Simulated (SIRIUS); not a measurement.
**A series of single points on WB2**

System: WB2 (P6/mmm, 3 atoms in the cell).
Method: Kohn-Sham DFT of a periodic cell, PBE, dojo-sr-pbe-0.4.1-standard, no spin polarisation (SIRIUS 7.10.0).

The 7 runs differ only in the geometry, by an even scaling of the cell at fixed fractional positions. The structure derives from an entry of the Crystallography Open Database.

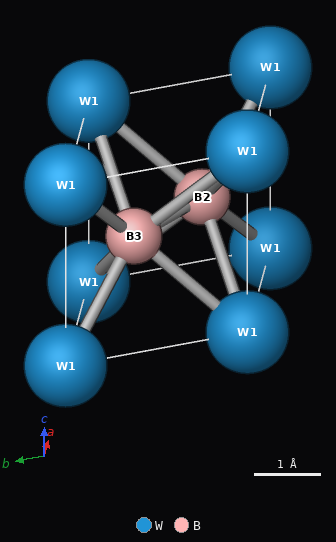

Figure 1. The structure of run 4 (ball-and-stick view of the cell of the calculation, seen at an oblique angle; atoms are numbered from 1 in the order of the input).

## Input of run 4
```
{
  "control": {
    "processing_unit": "cpu",
    "verbosity": 2,
    "num_bands_to_print": 17,
    "print_forces": true,
    "print_stress": true
  },
  "parameters": {
    "electronic_structure_method": "pseudopotential",
    "xc_functionals": ["XC_GGA_X_PBE", "XC_GGA_C_PBE"],
    "gk_cutoff": 8.8,
    "pw_cutoff": 17.6,
    "ngridk": [10, 10, 9],
    "shiftk": [0, 0, 0],
    "smearing": "fermi_dirac",
    "smearing_width": 0.0018374661,
    "num_bands": 17,
    "num_mag_dims": 0,
    "num_dft_iter": 100,
    "energy_tol": 1e-08,
    "density_tol": 1e-06
  },
  "iterative_solver": {
    "type": "davidson",
    "min_tolerance": 1e-10
  },
  "mixer": {
    "type": "anderson",
    "beta": 0.7,
    "max_history": 8
  },
  "settings": {
    "tol_ne": 1e-10
  },
  "unit_cell": {
    "lattice_vectors": [
      [5.70697289637, 0.0, 0.0],
      [-2.853486448185, 4.942383506911, 0.0],
      [0.0, 0.0, 5.763664680109]
    ],
    "atom_coordinate_units": "lattice",
    "atom_types": ["W", "B"],
    "atom_files": {
      "W": "W.json",
      "B": "B.json"
    },
    "atoms": {
      "W": [
        [0.0, 0.0, 0.0]
      ],
      "B": [
        [0.6666666667, 0.3333333333, 0.5],
        [0.3333333333, 0.6666666667, 0.5]
      ]
    }
  }
}
```

Command:
```bash
upf_to_json W.upf
upf_to_json B.upf
OMP_NUM_THREADS=1 sirius.scf --input=sirius.json --output=out.json --task=0
```

Lattice vectors (Å) and fractional positions of run 4:
```
   3.020000    0.000000    0.000000
  -1.510000    2.615397    0.000000
   0.000000    0.000000    3.050000
W   0.000000  0.000000  0.000000
B   0.666667  0.333333  0.500000
B   0.333333  0.666667  0.500000
```

Run 3 differs from it as follows:
```diff
-      [5.70697289637, 0.0, 0.0],
-      [-2.853486448185, 4.942383506911, 0.0],
-      [0.0, 0.0, 5.763664680109]
+      [5.668669910749, 0.0, 0.0],
+      [-2.834334955469, 4.909212148359, 0.0],
+      [0.0, 0.0, 5.724981201345]
```

## Results, with one run withheld

```csv
run,volume per atom (Å³),"free energy per atom, from the lowest run given (meV)",pressure (GPa)
1,7.548,235.27,70.65
2,7.709,170.46,58.58
3,7.870,?,?
4,8.030,74.41,37.64
5,8.191,41.17,28.56
6,8.351,16.63,20.30
7,8.512,0.00,12.77
```

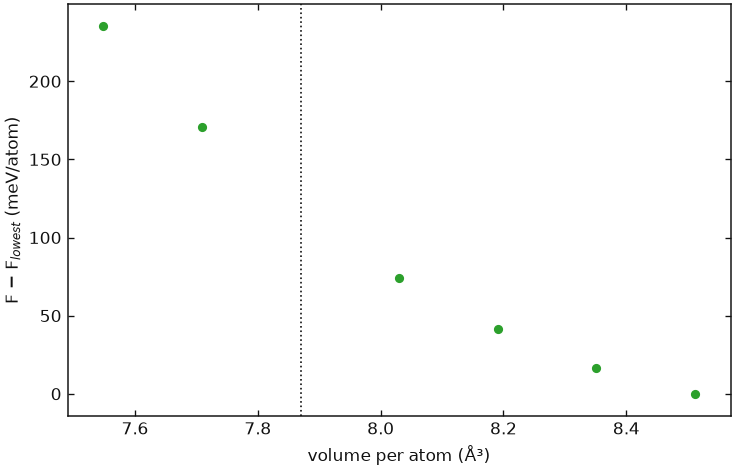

Figure 2. Free energy per atom of the runs given; the dotted line marks run 3.

What should run 3 give?

A cubic polynomial in V^(−2/3) (the Birch–Murnaghan form), fitted to the 6 runs given, misses them by at most 0.05 meV per atom. With x = V^(−2/3) − 0.24907 Å⁻², it reads F = 70.999 + 11168 x + 3.7368e+05 x² − 1.4182e+05 x³ (meV per atom). At run 3 it gives 117.09 meV per atom, and the run itself gives 117.18. The slope of the fit gives a pressure −dF/dV of 47.71 GPa there, and the run prints 47.62 GPa. The two needn't agree exactly: the fit is approximate, and the printed stress carries an error of its own. The fit has no minimum inside this range.

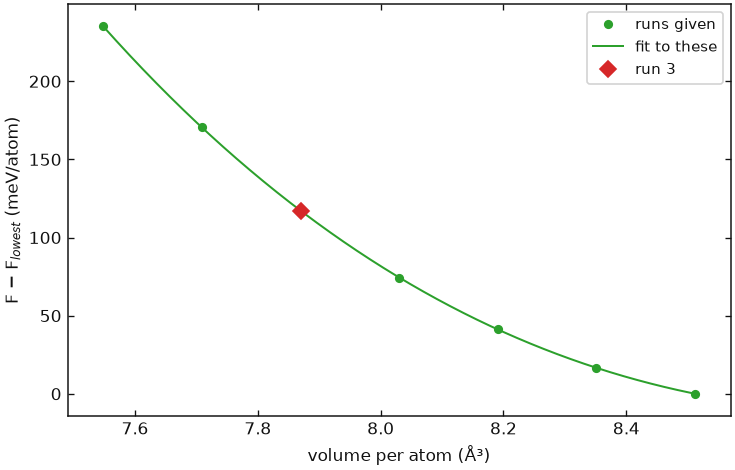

Figure 3. The fit and the withheld run.

## Some lines of the output (run 3)
```
[...]
[find] Free energy (E-TS)             :     -81.72576278 (Ha),    -163.45152556 (Ry)
[find] Efermi                         :       0.85752441
[find] Free energy (E-TS)             :     -81.72576278 (Ha),    -163.45152557 (Ry)
[find] Efermi                         :       0.85752675
[find] Total energy                   :     -81.72542666 (Ha),    -163.45085333 (Ry)
[find] Free energy (E-TS)             :     -81.72576279 (Ha),    -163.45152557 (Ry)
[find] Efermi                         :       0.85752730
[find] Total energy                   :     -81.72542667 (Ha),    -163.45085333 (Ry)
[find] Efermi                         :       0.85752748
[find] Efermi                         :       0.85752739
[find] Efermi                         :       0.85752737
[find] Efermi                         :       0.85752732
[find] Efermi                         :       0.85752707
[find] Efermi                         :       0.85752721
```

Notes: Spin–orbit coupling is left out, which matters for W.

Time and hardware: 7 timed runs behind this (PBE single point; inputs of 3 atoms) needed 75 to 83 s of wall time each (median 80 s), on one thread of Arm Neoverse V1. The hosts were shared with other jobs, which can slow a run.
